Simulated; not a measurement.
# CsPb2Cl5: further runs on the relaxed cell, part 2 of 3

Aim: for CsPb2Cl5, get the carriers' masses, compute the optical spectrum and repeat the electronic structure at other levels of theory.

DFT PBE, scalar-relativistic, plane waves, PAW. Earlier steps stand in the parts before. Steps at another level of theory say so in their titles or inputs.

### Step 4. Optical spectrum

Input file input.yaml:

```yaml
crystal:
  lattice:
    - [-4.1145423203, 4.1145423203, 7.748696195]
    - [4.1145423203, -4.1145423203, 7.748696195]
    - [4.1145423203, 4.1145423203, -7.748696195]
  atoms:
    - { symbol: Cs, position: [0.25, 0.25, 0.0] }
    - { symbol: Cs, position: [0.75, 0.75, 0.0] }
    - { symbol: Pb, position: [0.3309222149, 0.1690777851, 0.5] }
    - { symbol: Pb, position: [0.1690777851, 0.6690777851, 0.8381555702] }
    - { symbol: Pb, position: [0.6690777851, 0.8309222149, 0.5] }
    - { symbol: Pb, position: [0.8309222149, 0.3309222149, 0.1618444298] }
    - { symbol: Cl, position: [0.2751441317, 0.466303194, 0.5] }
    - { symbol: Cl, position: [0.466303194, 0.966303194, 0.1911590623] }
    - { symbol: Cl, position: [0.966303194, 0.7751441317, 0.5] }
    - { symbol: Cl, position: [0.7751441317, 0.2751441317, 0.8088409377] }
    - { symbol: Cl, position: [0.2248558683, 0.7248558683, 0.1911590623] }
    - { symbol: Cl, position: [0.033696806, 0.2248558683, 0.5] }
    - { symbol: Cl, position: [0.533696806, 0.033696806, 0.8088409377] }
    - { symbol: Cl, position: [0.7248558683, 0.533696806, 0.5] }
    - { symbol: Cl, position: [0.0, 0.0, 0.0] }
    - { symbol: Cl, position: [0.5, 0.5, 0.0] }
basis:
  ecutwfc: 420
kpoints:
  mp_grid: { grid: [4, 4, 4] }
hamiltonian:
  xc: pbe
scf:
  occupations: { method: gaussian, width: 0.02 }
  n_extra_bands: 64
output:
  forces: false
  stress: false
  eigenvalues: true
  optics: { e_range: [0, 14], sigma: 0.1, nscf_kmesh: { grid: [6, 6, 6] } }
checkpoint:
  read: start.run
  write: ck
  compress: false
  write_wavefunctions: false
  write_every: 100000
```

Run with:

```console
> dft run input.yaml --threads 8 --pin off --max-ram 22528MiB --backend cpu --events-out ev --progress --plain --runs-dir out
```

What it wrote:

```text
Warning: checkpoint.read: basis.xc_grid differs: saved 2, current 1 (points along each axis for each point of the dense box; where the key is left out runs that use forces, runs that use the stress, dielectric runs by a finite field, finite-displacement phonons, runs of phonons.displacement_patterns under a GGA or a meta-GGA, phonons by method: dfpt, dielectric runs by the response, runs on support functions, runs on PAW files under a meta-GGA or a hybrid on one, runs at kind: all_electron or under a hybrid on a GGA, runs under a text's formulas of a gradient, and runs on PAW files that evaluate rPW86 or Becke's exchange or LYP's correlation can take a finer level, which can go by the root key accuracy; a number is taken as typed: the saved number, typed, holds this deck to the state's level, where the deck is accepted there); the SCF iterates at this deck's level from the saved density; a trajectory continued from that state goes on on another energy surface; basis.xc_grid: 2, typed and accepted, keeps it on the saved one
Warning: RAYON_NUM_THREADS=8 ignored (pool sized by the plan → 8); use --threads N
scf.n_extra_bands = 64 over 72 filled bands (N_el = 144.0): the run solves 136 bands
Engine: dft, x86_64-unknown-linux-gnu
Pseudopotentials: kind: paw
Pseudopotential: Cs, paw, valence charge 9, recommended cutoff 420 eV (normal), Cs.paw
Pseudopotential: Pb, paw, valence charge 14, recommended cutoff 420 eV (normal), Pb.paw
Pseudopotential: Cl, paw, valence charge 7, recommended cutoff 420 eV (normal), Cl.paw
Functional definition: PBE
  parameter kappa = 0.804
  parameter beta = 0.06672455060314922
  exchange = pbe_x(kappa = kappa, mu = beta*pi^2/3)
  correlation = pbe_c(beta = beta)
Crystal: 16 atoms, lattice volume = 524.725 Å³
Basis set: ecut = 420 eV, 10293 PW (Γ)
Bands: 136, of which v1, the nominal top of the filled ones, is band 72 counted from 1 (71 counted from 0)
Symmetry: 16 space group operations
Space group: I4/mcm (ITA 140), of the structure as read, at distance tolerance 8.1e-5 Å
k-points: 13 of 64
Non-local potential: Cs, projectors of the file, l = 0: 3, l = 1: 2, l = 2: 2, l = 3: 2
Non-local potential: Pb, projectors of the file, l = 0: 2, l = 1: 2, l = 2: 2, l = 3: 2
Non-local potential: Cl, projectors of the file, l = 0: 2, l = 1: 2, l = 2: 2
PAW form: soft (Blöchl's): semilocal exchange-correlation on the pseudo side does not see the compensation charge
PAW one-centre angular grid: Cs, 194 points (default); XC on 64 Gauss nodes
PAW one-centre angular grid: Pb, 590 points (default); XC on 64 Gauss nodes
PAW one-centre angular grid: Cl, 110 points (default); XC on 64 Gauss nodes
Initial density: read from a saved state, or passed on in memory by an earlier SCF of this step, an earlier step, the calling program or the single point that the run made first
Initial wavefunctions: pseudopotential atomic-orbital guess
Functional: x = pbe(κ = 0.804, μ = 0.2195149727645171), c = pbe(β = 0.06672455060314922)
iter 1 solved again at ethr=1.50e-7 eV; its pass at ethr=3.10e-3 eV (dr2=2.15e-4 eV) is discarded
SCF iter   1: F=—  HF=-69784.628293 eV  |F-HF|=—  |Δ(HF+E_count)|=         —  Δρ=3.44e-6  dr2=9.09e-8  ethr=1.50e-7  ⟨swp⟩=14.4  Hψ=18116  notcnv=0  defer=18
eigensolver tolerance schedule: the retry pair's looser diagonalisation over-reported the residual by 2368.83 of it (diagonalisation noise at 0.13 of the residual, at the tolerance the schedule requests for it); recorded, not acted on — ethr = c·dr2/N_el stays at c = 1.0e-1
preconditioner: auto → Resta (q_TF=auto, 2.199 Å⁻¹)  ε∞=2.2  [insulator: Δε(μ)=3.844 eV  Ē_g=17.644 eV  σ=0.020 eV  W_gap=1.00  n_scr=96 (ndim 8)  ℏωp=19.5 eV  f_vac=0.106  D(μ)=0.00/eV (n_scr^D=0)  ε∞_Penn≈2.2]
SCF iter   2: F=—  HF=-69784.628013 eV  |F-HF|=—  |Δ(HF+E_count)|=   2.79e-4  Δρ=1.56e-6  dr2=1.81e-8  ethr=6.31e-11  ⟨swp⟩=3.1  Hψ=3551  notcnv=0  defer=13
SCF iter   3: F=—  HF=-69784.628013 eV  |F-HF|=—  |Δ(HF+E_count)|=   2.01e-8  Δρ=5.81e-7  dr2=3.09e-9  ethr=1.26e-11  ⟨swp⟩=2.2  Hψ=1833  notcnv=0  defer=13
SCF iter   4: F=—  HF=-69784.628013 eV  |F-HF|=—  |Δ(HF+E_count)|=   4.69e-9  Δρ=1.38e-7  dr2=2.10e-10  ethr=2.15e-12  ⟨swp⟩=2.2  Hψ=2133  notcnv=0  defer=13
SCF iter   5: F=-69784.628013 eV  HF=-69784.628013 eV  |F-HF|=2.91e-11  |Δ(HF+E_count)|=  3.20e-10  Δρ=3.01e-8  dr2=6.98e-12  ethr=1.00e-12  ⟨swp⟩=13.6  Hψ=9877  notcnv=0
SCF 1 converged in 5 iterations: F = -69784.628013 eV  dr2 = 6.98e-12
NSCF: frozen V_eff on 30 k-points
Optics k sum: 0 of 30 k-points
[...]
NSCF: frozen V_eff on 1 k-points
NSCF: frozen V_eff on 1 k-points
NSCF: frozen V_eff on 1 k-points
SCF converged after 5 iterations
Free energy (F): -69784.628013 eV
Harris-Foulkes:  -69784.628013 eV  (|F-HF|=2.91e-11)
Internal energy: -69784.628013 eV  (E = F + TS)
E sigma→0 (E₀):  -69784.628013 eV
Fermi energy:    4.571506 eV
--- Per-component energies (eV) ---
  E_band       = -761.141750
  E_kinetic    = 3035.523421
  E_local      = -9930.240091  (includes V_loc(G=0)·N_el)
  E_nonlocal   = 1745.128253
  E_hartree    = 3858.880726
  E_xc         = -2305.067664
  E_vxc        = -2003.975942  (∫ρ·V_xc dr)
  E_paw        = -58334.824293  (= ΣΔE_a)
  E_vpaw       = -1325.340028  (= ΣTr[D̂ρ^β])
  E_aug_tail   = 0.001085  (compensation charges beyond the density's cutoff)
  E_ewald      = -7854.029451
  E_smearing   = -0.000000  (= −TS)
  E_closure    = -0.000000  (closes the sum)
  Σ components = -69784.628013   (vs F -69784.628013, Δ=0.00e0)
--- Band table (eV; the first three rows and the last of 13) ---
  k-point 0: bands = ["-16.5039", "-16.5002", "-12.7459", "-12.7411", "-12.6948", "-12.6948", "-12.6899", "-12.6830", "-12.6830", "-12.6589", "-12.6589", "-12.6573", "-12.6521", "-12.6447", "-12.6444", "-12.6401", "-12.6393", "-12.6393", "-12.6385", "-12.6250", "-12.5996", "-12.5996", "-10.8828", "-10.5260", "-10.3096", "-10.2676", "-10.2676", "-10.2613", "-10.1261", "-10.0495", "-10.0495", "-10.0276", "-3.8890", "-3.8226", "-3.8226", "-3.4408", "-3.3652", "-3.3461", "-3.3445", "-3.3445", "-3.3034", "-3.3034", "-0.1596", "-0.1596", "0.2618", "0.2784", "0.5821", "0.6998", "0.9637", "0.9875", "0.9875", "1.1782", "1.5439", "1.5439", "1.5684", "1.6267", "1.6267", "1.6767", "1.7888", "1.7888", "1.8065", "1.8544", "1.9167", "1.9167", "1.9314", "1.9777", "1.9777", "1.9795", "2.1883", "2.2721", "2.4307", "2.4307", "6.5126", "6.7187", "6.8591", "7.0055", "7.0825", "7.6469", "7.6469", "8.1475", "8.2550", "8.2550", "8.7712", "8.7712", "9.1723", "9.6094", "9.8238", "10.2228", "10.4952", "10.4952", "10.6890", "10.8046", "10.8046", "11.0910", "11.1702", "11.4538", "11.5652", "11.5652", "11.6858", "12.1553", "12.2980", "12.2980", "12.4548", "12.6716", "12.9682", "12.9682", "13.1455", "13.3217", "13.4955", "13.6463", "13.6463", "13.6803", "13.6803", "13.8622", "13.8672", "14.2578", "14.5226", "14.8233", "14.8233", "15.1710", "15.4040", "15.4593", "15.4750", "15.4950", "15.4950", "15.5132", "15.5132", "15.5159", "15.7839", "15.8646", "16.1222", "16.1222", "16.3163", "16.3163", "16.3313", "16.3792"]
  k-point 1: bands = ["-16.5030", "-16.5011", "-12.7380", "-12.7320", "-12.7111", "-12.6994", "-12.6956", "-12.6939", "-12.6852", "-12.6646", "-12.6536", "-12.6512", "-12.6495", "-12.6434", "-12.6431", "-12.6393", "-12.6378", "-12.6350", "-12.6281", "-12.6269", "-12.6021", "-12.5989", "-10.8081", "-10.6252", "-10.3779", "-10.3109", "-10.2110", "-10.1589", "-10.1191", "-10.1132", "-10.0451", "-10.0062", "-3.9243", "-3.8754", "-3.6373", "-3.5050", "-3.3681", "-3.3516", "-3.3443", "-3.3377", "-3.3119", "-3.2777", "-0.1145", "0.0844", "0.3746", "0.3843", "0.4811", "0.6035", "0.7087", "0.7413", "1.0834", "1.1679", "1.2015", "1.2885", "1.5722", "1.5964", "1.6225", "1.6908", "1.7328", "1.7932", "1.8042", "1.8486", "1.9230", "1.9723", "1.9768", "2.0205", "2.0752", "2.1492", "2.2124", "2.3395", "2.4231", "2.5897", "6.5575", "6.8890", "6.9890", "7.2513", "7.4795", "7.4851", "7.5753", "7.7180", "8.0286", "8.2841", "8.4171", "8.6464", "9.6994", "9.7189", "10.0326", "10.2975", "10.3177", "10.4095", "10.6004", "10.6044", "10.6947", "11.0614", "11.1196", "11.3293", "11.3639", "11.7387", "12.0371", "12.2781", "12.3783", "12.6154", "12.6553", "12.6662", "12.8745", "12.9117", "12.9612", "13.0065", "13.4832", "13.4887", "13.5275", "13.6318", "13.7991", "13.8123", "14.0417", "14.2307", "14.4419", "14.5238", "14.6241", "14.9429", "15.3067", "15.3350", "15.3469", "15.4962", "15.7415", "15.7674", "15.8693", "15.9036", "15.9677", "16.1962", "16.2045", "16.2771", "16.3747", "16.4048", "16.6598", "16.8261"]
  k-point 2: bands = ["-16.5021", "-16.5019", "-12.7312", "-12.7311", "-12.7033", "-12.7031", "-12.6958", "-12.6957", "-12.6931", "-12.6930", "-12.6458", "-12.6458", "-12.6414", "-12.6414", "-12.6411", "-12.6411", "-12.6323", "-12.6322", "-12.6322", "-12.6322", "-12.5979", "-12.5979", "-10.6900", "-10.6856", "-10.4392", "-10.4193", "-10.1601", "-10.1376", "-10.0905", "-10.0848", "-10.0407", "-10.0367", "-3.9783", "-3.9725", "-3.4025", "-3.3803", "-3.3799", "-3.3481", "-3.3439", "-3.3420", "-3.3408", "-3.3198", "-0.1118", "-0.0662", "0.2019", "0.2682", "0.5700", "0.6635", "0.6925", "0.7307", "0.8228", "1.0340", "1.4514", "1.5023", "1.5863", "1.6158", "1.6304", "1.6773", "1.6860", "1.7474", "1.7525", "1.7688", "1.8155", "1.9499", "2.0872", "2.0938", "2.1275", "2.1664", "2.4318", "2.4371", "2.4667", "2.5141", "6.4935", "6.5183", "7.0964", "7.1765", "7.3172", "7.3766", "7.7671", "7.8272", "8.2490", "8.4017", "8.5054", "8.5316", "9.6322", "9.9674", "10.0582", "10.2534", "10.4205", "10.4940", "10.6368", "10.8584", "10.9200", "11.0805", "11.0910", "11.1261", "11.3167", "11.3690", "11.9609", "11.9973", "12.3239", "12.3812", "12.4230", "12.5578", "12.7656", "12.7942", "13.1401", "13.2300", "13.3823", "13.5315", "13.9377", "13.9661", "14.0343", "14.0676", "14.1182", "14.1807", "14.3353", "14.4353", "14.4828", "14.9883", "15.0149", "15.1838", "15.5674", "15.6140", "15.8015", "15.8731", "15.9458", "16.0433", "16.1345", "16.1482", "16.3001", "16.3484", "16.3597", "16.3941", "16.7915", "16.8026"]
  k-point 12: bands = ["-16.5037", "-16.5004", "-12.7459", "-12.7410", "-12.6946", "-12.6946", "-12.6898", "-12.6831", "-12.6831", "-12.6589", "-12.6589", "-12.6573", "-12.6522", "-12.6447", "-12.6444", "-12.6401", "-12.6393", "-12.6393", "-12.6384", "-12.6250", "-12.5996", "-12.5996", "-10.8855", "-10.5231", "-10.3121", "-10.2815", "-10.2815", "-10.2711", "-10.1166", "-10.0341", "-10.0341", "-10.0248", "-3.8912", "-3.7894", "-3.7894", "-3.4822", "-3.4108", "-3.3515", "-3.3515", "-3.3421", "-3.3421", "-3.2497", "-0.1765", "-0.1765", "0.2532", "0.2842", "0.6359", "0.8165", "0.9823", "0.9875", "0.9944", "0.9944", "1.4063", "1.4969", "1.4969", "1.6233", "1.6233", "1.7048", "1.7469", "1.8209", "1.8247", "1.8495", "1.8495", "1.8711", "1.8711", "2.0614", "2.0614", "2.1938", "2.3026", "2.3203", "2.4385", "2.4385", "6.4943", "6.5326", "6.6303", "6.9615", "7.1865", "7.6818", "7.6818", "8.1721", "8.2378", "8.2378", "8.7085", "8.7085", "9.6975", "10.0529", "10.0798", "10.2835", "10.3936", "10.3936", "10.7005", "10.9874", "10.9996", "10.9996", "11.1287", "11.2725", "11.3252", "11.7029", "11.7029", "11.9424", "12.3693", "12.3693", "12.3797", "12.4069", "12.4069", "12.4584", "12.7500", "12.7500", "13.1457", "13.2342", "13.5843", "13.7582", "14.0204", "14.3132", "14.3789", "14.4347", "14.4956", "14.4956", "14.8579", "14.9559", "14.9559", "15.2213", "15.4399", "15.4626", "15.4861", "15.4861", "15.5672", "15.5672", "16.1305", "16.3599", "16.5445", "16.5445", "16.5588", "16.7076", "16.8556", "17.1141"]
```

It took 5.1 min on 8 threads of Intel Xeon at 2.50GHz (Skylake/Cascade Lake), shared host; peak memory 5.2 GiB.

The spectrum is a sum over interband transitions of independent particles, without local fields or excitons. The solved bands cover transitions up to 12.0 eV in what follows. Bands above them add 0.21 to ε₁ at zero energy, put in as a constant. From optics.tsv, light polarised along x:

| E (eV) | ε₁ | ε₂ |
| --- | --- | --- |
| 0.6 | 4.41 | 0.00 |
| 1.2 | 4.51 | 0.00 |
| 1.8 | 4.71 | 0.00 |
| 2.4 | 5.04 | 0.00 |
| 3.0 | 5.62 | 0.00 |
| 3.6 | 6.95 | 0.00 |
| 4.2 | 8.43 | 2.39 |
| 4.8 | 9.71 | 10.48 |
| 5.4 | 0.42 | 6.81 |
| 6.0 | -0.36 | 5.68 |
| 6.6 | -1.48 | 2.39 |
| 7.2 | -0.42 | 1.57 |
| 7.8 | 1.46 | 1.02 |
| 8.4 | 1.96 | 1.87 |
| 9.0 | 1.12 | 1.84 |
| 9.6 | 2.61 | 1.40 |
| 10.2 | 2.17 | 2.63 |
| 10.8 | 0.67 | 3.31 |
| 11.4 | 0.44 | 2.77 |
| 12.0 | 0.02 | 2.02 |

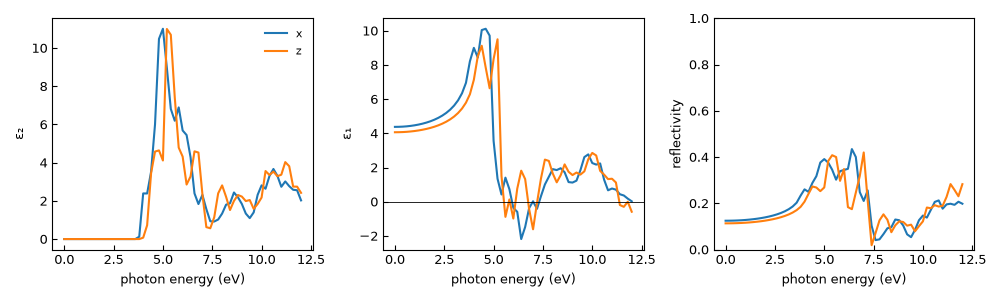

Imaginary and real parts of the dielectric function and the reflectivity at normal incidence, by polarisation.

(Part 2 of 3 ends here.)
